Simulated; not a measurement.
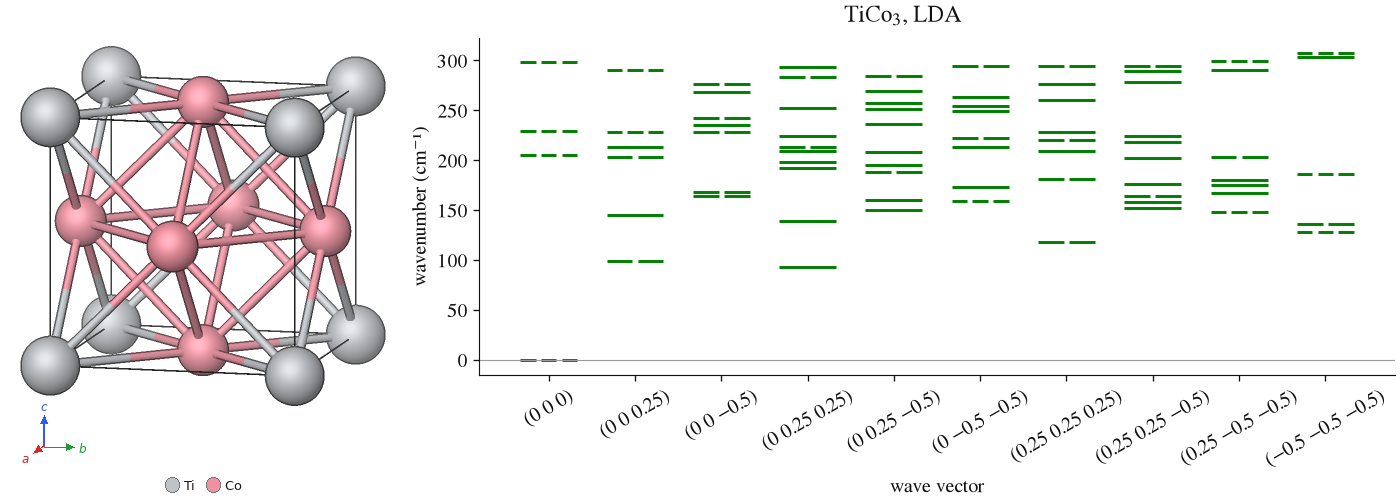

The plot gives the computed phonon frequencies at several wave vectors (in fractions of the reciprocal vectors of the given cell) for TiCo₃, space group Pm-3m (No. 221). Imaginary frequencies are drawn as negative. The cell is drawn beside the plot.

Starting cell:
```
CELL_PARAMETERS angstrom
3.49422 0.00000 0.00000
0.00000 3.49422 0.00000
0.00000 0.00000 3.49422
ATOMIC_POSITIONS crystal
Ti 0.00000 0.00000 0.00000
Co 0.00000 0.50000 0.50000
Co 0.50000 0.00000 0.50000
Co 0.50000 0.50000 0.00000
```

How it was computed, with an electronic-structure code: harmonic phonon frequencies at the irreducible points of a q mesh with atoms at rest in the given cell, q in fractions of the reciprocal cell vectors, no long-range term at q = 0, imaginary frequencies are negative, the first points where there are many; plane waves with PAW datasets. Level: LDA, no spin polarisation.

wave cutoff 420 eV; k mesh 12×12×12; occupations Fermi–Dirac; smearing width 0.15 eV; pressure 0 GPa; phonon method linear response; q mesh 4×4×4.

Is the structure dynamically stable by these modes?

Answer. No frequency is imaginary, so the structure is stable to these displacements at the wave vectors computed.

What is the highest frequency?

Answer. The highest mode among the wave vectors computed lies at 307.5 cm⁻¹, at (−0.5 −0.5 −0.5).

Caveats: metal sensitive to the k mesh; no spin polarisation, a magnetic state may lie lower.

Time and hardware: the LDA phonon run behind this needed 59 min of wall time on 4 threads of Intel Xeon at 2.5 GHz (Skylake/Cascade Lake), with a peak memory of 7.4 GiB. Launch command: `dft run input.yaml --threads 4 --pin off --max-ram 12288MiB --backend cpu --events-out ev --progress --plain --runs-dir out`. The host was shared with other jobs. The program was a development build.
